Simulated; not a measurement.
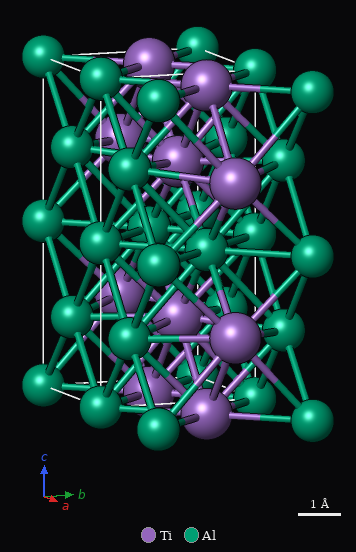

This is crystalline Ti3Al5 (set up in Pmmm). Style: ball-and-stick. Shown: the cell of the calculation, repeated 2 × 1 × 1 with one cell outlined, slightly off an axis.

Computed with an electronic-structure code, DFT PBEsol, scalar-relativistic, plane waves, PAW. (plane-wave cutoff 420 eV; k-point mesh 10 × 10 × 6; occupations gaussian; smearing width 0.1 eV; no spin polarisation)

Now this is done to it. The volume is changed by −6.0 %. The cell's shape and the atoms are relaxed at that volume.

Question: Predict the response.

Answer: The drawn cell changes as follows: a 3.885 → 3.809 Å (−2.0 %), b 4.002 → 3.915 Å (−2.2 %), c 8.052 → 7.892 Å (−2.0 %); the volume changes by −6.0 %. The largest moves relative to the cell, 0.012 Å, are those of Al atoms. Largest moves by element: Al 0.012 Å, Ti 0.004 Å. Among the bonded contacts that change: Al–Al 2.886 → 2.818 Å, Al–Al 2.846 → 2.781 Å, Al–Ti 2.923 → 2.860 Å, Al–Ti 2.793 → 2.731 to 2.742 Å. The space group stays Pmmm (No. 47). It costs 22.3 meV per atom. Pressure: 0.0 GPa before, 8.0 GPa after. Both are metals.

The changed structure in the same view:

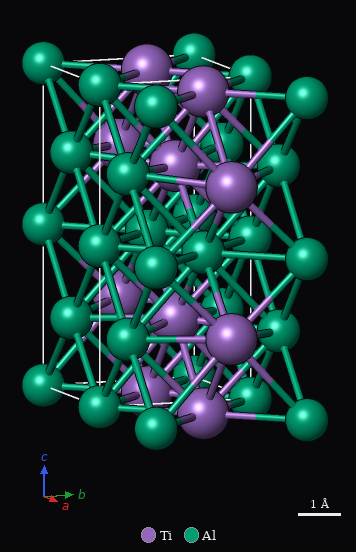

Wall time of the runs with 8 atoms in the input: PBEsol fixed-volume relaxation, 32 s on 2 threads of Intel Xeon 6975P-C (Granite Rapids); PBEsol cell relaxation, 78 s on 2 threads of Arm Neoverse V1. This isn't a like-for-like benchmark. The hosts were shared, and the program was a development build.
